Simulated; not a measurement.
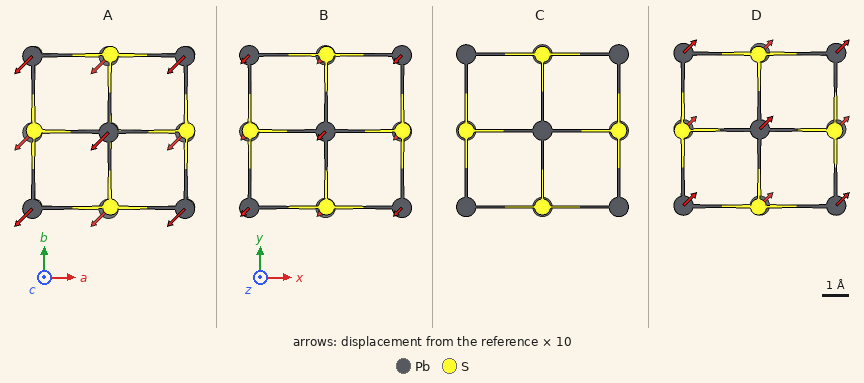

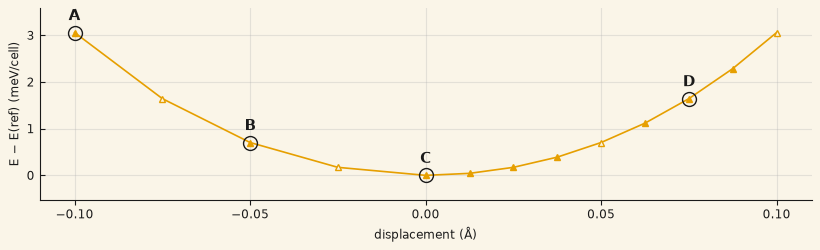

Solid PbS (Fm-3m): the whole Pb sublattice is shifted rigidly, along Cartesian [1 1 0], all else fixed. The lettered frames are marked on the plot. Hollow markers are points alike by symmetry, not computed again. Style: ball-and-stick. Shown: the conventional cell (4 times the calculation's cell), along the c axis. Red arrows: displacements from the reference. Lengths and directions refer to the drawn axes.

All numbers below come from an electronic-structure code, DFT PBE, scalar-relativistic, plane waves, PAW. Set-up: plane-wave cutoff 420 eV; k-point mesh 10 × 10 × 10; occupations gaussian; smearing width 0.03 eV; no spin polarisation. Energies (free energies at the smearing named) are counted from the cell as listed in its source, which wasn't relaxed.

What does the scan show?

The lowest computed point lies at the displacement 0.00 Å (0.00 meV/cell). The end points stand at 3.06 meV/cell (−0.10 Å) and 3.06 meV/cell (0.10 Å). A fit over the points gives a curvature at zero of about 0.55 eV/Å² per cell. The well is symmetric. At the highest point the shortest interatomic distance is 2.90 Å, against 2.96 Å in the reference. The distortion takes the space group from Fm-3m to Imm2.

Run times: 9 of the runs behind this (PBE single point; inputs of 2 atoms) took 2.2 to 26 s of wall time each (median 20 s), on one thread of Arm Neoverse N1 or Arm Neoverse V2. Launch command: `dft run input.yaml --threads 1 --pin off --max-ram 2560MiB --backend cpu --events-out ev --progress --plain --runs-dir out`. The hosts were shared, and the program was a development build.
